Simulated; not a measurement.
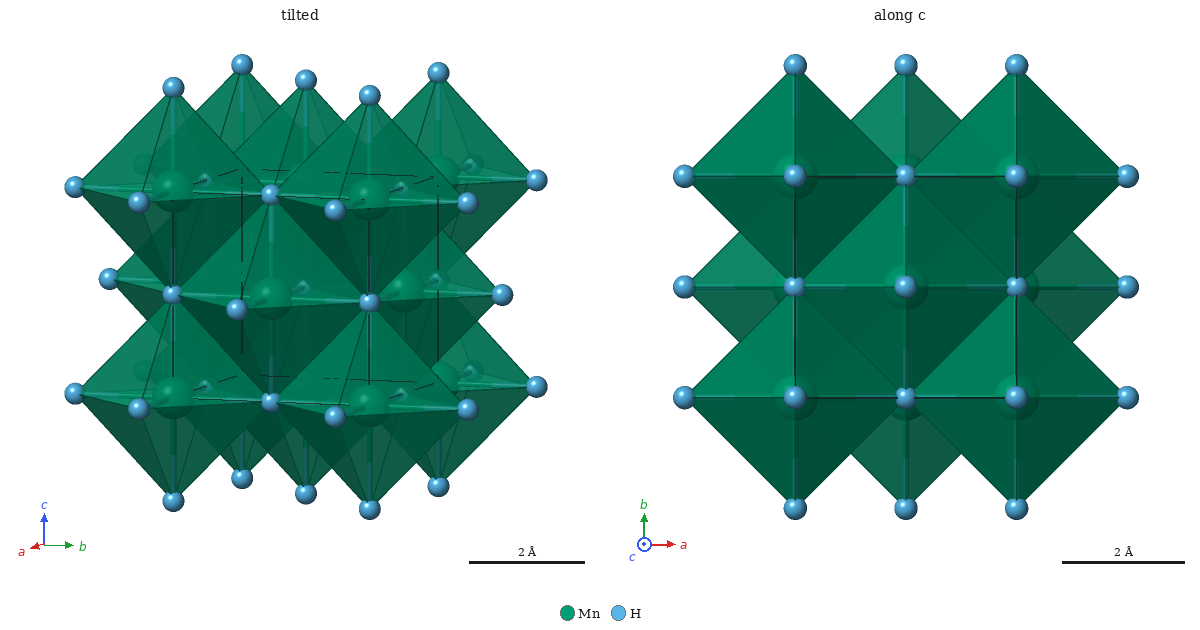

Structure drawing (polyhedral), viewed slightly off an axis and along the c axis. The edges of the conventional unit cell are marked. Some atoms of the next cells are drawn as well.

The composition is MnH.

### Give the prototype.

Rock salt (NaCl type).

### How many neighbours does H have, and of what kind?

Six Mn in an octahedral arrangement at about 1.8 Å.

### What extended units do the bonds make?

The bonds build a three-dimensional framework.

### What shapes are drawn, and how do they link up?

The polyhedra are MnH6 octahedra; they share corners and edges.

The model was built from a structure listed in the Materials Project, with elements exchanged, so it need not be a known form of the compound. The geometry was optimised with DFT PBEsol, scalar-relativistic, plane waves, PAW.

The PBEsol cell relaxation behind this (2 atoms in its input) needed 18 s (wall time) on one thread (processor not recorded). The program was a development build.
